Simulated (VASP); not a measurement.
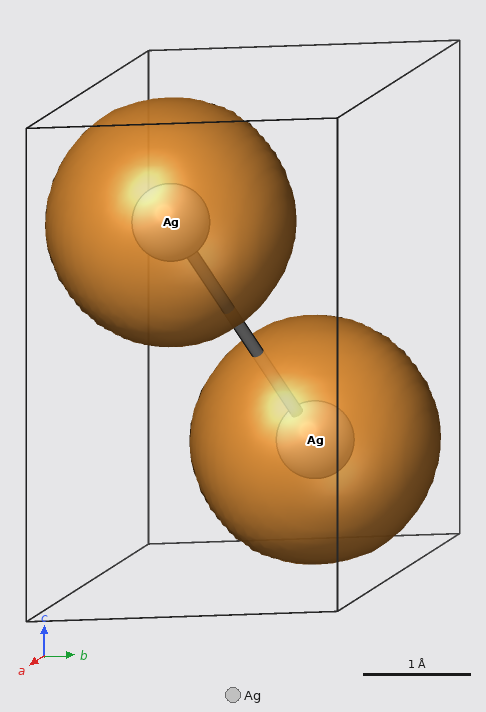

The picture shows: Ag. Isosurface of the valence electron density at 0.3 e/Å³ (orange), seen slightly off an axis. Sticks mark near contacts.

Space group P6₃/mmc; computed pressure about −7 GPa in this cell.

These are results of Kohn-Sham DFT of a periodic cell, PBEsol, VASP PAW PBE potentials, recommended in VASP 6.6.1, not measurements.

Core electrons are frozen (PAW), and the valence fields are smoothed inside the atomic spheres.

```
CELL_PARAMETERS angstrom
2.93000 0.00000 0.00000
-1.46500 2.53745 0.00000
0.00000 0.00000 4.79000
ATOMIC_POSITIONS crystal
Ag 0.33333 0.66667 0.25000
Ag 0.66667 0.33333 0.75000
```

Question: How is the density connected at this value?

Answer: At this value the density breaks into separate islands; it holds about 80 % of the electrons treated as valence. It bridges none of the near contacts. It is pinched off along the shortest Ag–Ag (2.93 Å) contacts. On the grid the lowest density along these lines, outside the cores, is 0.2 e/Å³ (Ag–Ag, 2.93 Å).

The PBEsol single point behind this (2 atoms in its input) took 9.4 s (wall time) on one MPI rank of Intel Xeon Platinum 8488C (Sapphire Rapids). The command was `mpirun -np 1 vasp_std > vasp.out`. The host was shared with other jobs.
